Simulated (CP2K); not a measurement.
# A series of single points on C

System: C (4 atoms in the cell).
Method: Kohn-Sham DFT of a periodic cell, PBE, GTH-PBE with UZH-TZVP basis, no spin polarisation (CP2K 2026.2).

The 6 runs differ only in the geometry, by an even scaling of the cell at fixed fractional positions. The structure derives from an entry of the Crystallography Open Database.

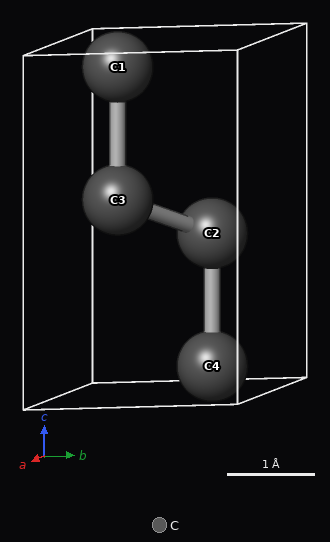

Figure 1. The structure of run 4 (ball-and-stick view of the cell of the calculation, seen slightly off an axis; atoms are numbered from 1 in the order of the input).

## Input of run 4
```
&GLOBAL
  PROJECT c_eos
  RUN_TYPE ENERGY_FORCE
  PRINT_LEVEL LOW
&END GLOBAL
&FORCE_EVAL
  METHOD QS
  STRESS_TENSOR ANALYTICAL
  &DFT
    BASIS_SET_FILE_NAME BASIS_MOLOPT_UZH
    POTENTIAL_FILE_NAME POTENTIAL_UZH
    WFN_RESTART_FILE_NAME previous-RESTART.kp
    &MGRID
      CUTOFF 450
      REL_CUTOFF 60
      NGRIDS 5
    &END MGRID
    &QS
      METHOD GPW
      EPS_DEFAULT 1.0E-10
    &END QS
    &KPOINTS
      SCHEME MONKHORST-PACK 12 12 7
      GAMMA_CENTERED T
      SYMMETRY T
      SYMMETRY_BACKEND SPGLIB
    &END KPOINTS
    &SCF
      SCF_GUESS RESTART
      EPS_SCF 1.0E-6
      MAX_SCF 100
      ADDED_MOS 14
      CHOLESKY OFF
      EPS_EIGVAL 1.0E-7
      &DIAGONALIZATION ON
        ALGORITHM STANDARD
      &END DIAGONALIZATION
      &MIXING ON
        METHOD BROYDEN_MIXING
        ALPHA 0.4
        BETA 1.5
        NBUFFER 8
      &END MIXING
      &SMEAR ON
        METHOD FERMI_DIRAC
        ELECTRONIC_TEMPERATURE [K] 580.226
      &END SMEAR
    &END SCF
    &XC
      &XC_FUNCTIONAL
        &GGA_X_PBE
        &END GGA_X_PBE
        &GGA_C_PBE
        &END GGA_C_PBE
      &END XC_FUNCTIONAL
    &END XC
    &PRINT
      &KPOINTS ON
      &END KPOINTS
      &MULLIKEN ON
      &END MULLIKEN
      &MO ON
        ENERGIES T
        OCCUPATION_NUMBERS T
        &EACH
          QS_SCF 0
        &END EACH
        ADD_LAST NUMERIC
      &END MO
    &END PRINT
  &END DFT
  &SUBSYS
    &CELL
      ABC 2.5388031358 2.5388031358 4.1458762916
      ALPHA_BETA_GAMMA 90.0000000000 90.0000000000 120.0000000001
      PERIODIC XYZ
    &END CELL
    &COORD
      SCALED
      C   0.6666666667 0.3333333333 0.9375000000
      C   0.3333333333 0.6666666667 0.4375000000
      C   0.6666666667 0.3333333333 0.5625000000
      C   0.3333333333 0.6666666667 0.0625000000
    &END COORD
    &KIND C
      BASIS_SET TZVP-MOLOPT-PBE-GTH-q4
      POTENTIAL GTH-PBE-q4
    &END KIND
    &PRINT
      &ATOMIC_COORDINATES ON
      &END ATOMIC_COORDINATES
      &CELL ON
      &END CELL
    &END PRINT
  &END SUBSYS
  &PRINT
    &FORCES ON
    &END FORCES
    &STRESS_TENSOR ON
    &END STRESS_TENSOR
  &END PRINT
&END FORCE_EVAL
```

Command:
```bash
OMP_NUM_THREADS=1 cp2k.psmp -i c_eos.inp -o c_eos.out
```

Lattice vectors (Å) and fractional positions of run 4:
```
   2.538803    0.000000    0.000000
  -1.269402    2.198668    0.000000
   0.000000    0.000000    4.145876
C   0.666667  0.333333  0.937500
C   0.333333  0.666667  0.437500
C   0.666667  0.333333  0.562500
C   0.333333  0.666667  0.062500
```

Run 5 has the same physical settings and fractional positions; its lattice vectors (Å) are:
```
   2.555289    0.000000    0.000000
  -1.277645    2.212945    0.000000
   0.000000    0.000000    4.172798
```

## Results, with one run withheld

```csv
run,volume per atom (Å³),"free energy per atom, from the lowest run given (meV)",pressure (GPa),gap on the mesh (eV)
1,5.332,43.39,36.42,3.57
2,5.445,21.69,25.05,3.64
3,5.559,7.67,14.70,3.69
4,5.786,0.00,−3.33,3.80
5,5.899,?,?,?
6,6.012,15.63,−18.29,3.89
```

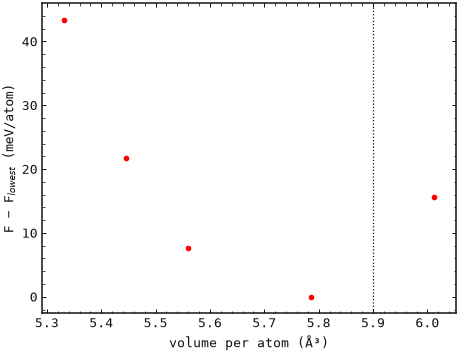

Figure 2. Free energy per atom of the runs given; the dotted line marks run 5.

Estimate the energy of run 5 from the others.

A cubic polynomial in V^(−2/3) (the Birch–Murnaghan form), fitted to the 5 runs given, misses them by at most 0.04 meV per atom. With x = V^(−2/3) − 0.31643 Å⁻², it reads F = 3.1546 + 1605.8 x + 1.7748e+05 x² − 85974 x³ (meV per atom). At run 5 it gives 5.19 meV per atom, and the run itself gives 5.17. The slope of the fit gives a pressure −dF/dV of −11.18 GPa there, and the run prints −11.16 GPa. The fit has its minimum at 5.740 Å³ per atom, where V d²F/dV² gives 431 GPa. Cell shape and fractional positions are held, so this is the stiffness under even scaling; the relaxed bulk modulus wasn't computed. The gap on the mesh goes, without turning, from 3.57 eV in run 1 to 3.89 eV in run 6; run 5 has 3.84 eV. These are gaps of this functional on this mesh, which can miss the band edges; they aren't the measured gap.

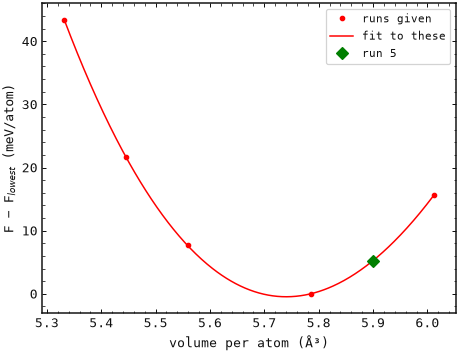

Figure 3. The fit and the withheld run.

## Some lines of the output (run 5)
```
[...]
 MO| Band gap:            0.408951 a.u.         11.128136 eV
 MO| Band gap:            0.404533 a.u.         11.007900 eV
 MO| Band gap:            0.388497 a.u.         10.571545 eV
 MO| Band gap:            0.364789 a.u.          9.926406 eV
 MO| Band gap:            0.425248 a.u.         11.571587 eV
 MO| Band gap:            0.401268 a.u.         10.919046 eV
 MO| Band gap:            0.379617 a.u.         10.329917 eV
 MO| Band gap:            0.374817 a.u.         10.199296 eV
 MO| Band gap:            0.381319 a.u.         10.376230 eV
 MO| Band gap:            0.364146 a.u.          9.908907 eV
 MO| Band gap:            0.340399 a.u.          9.262727 eV
 MO| Band gap:            0.327346 a.u.          8.907533 eV
 MO| Band gap:            0.357095 a.u.          9.717041 eV
 MO| Band gap:            0.320561 a.u.          8.722913 eV
```

Cost: 6 timed runs behind this (PBE single point; inputs of 4 atoms) needed 59 to 75 s of wall time each (median 64 s), on one thread of Arm Neoverse V1. The hosts were shared with other jobs.
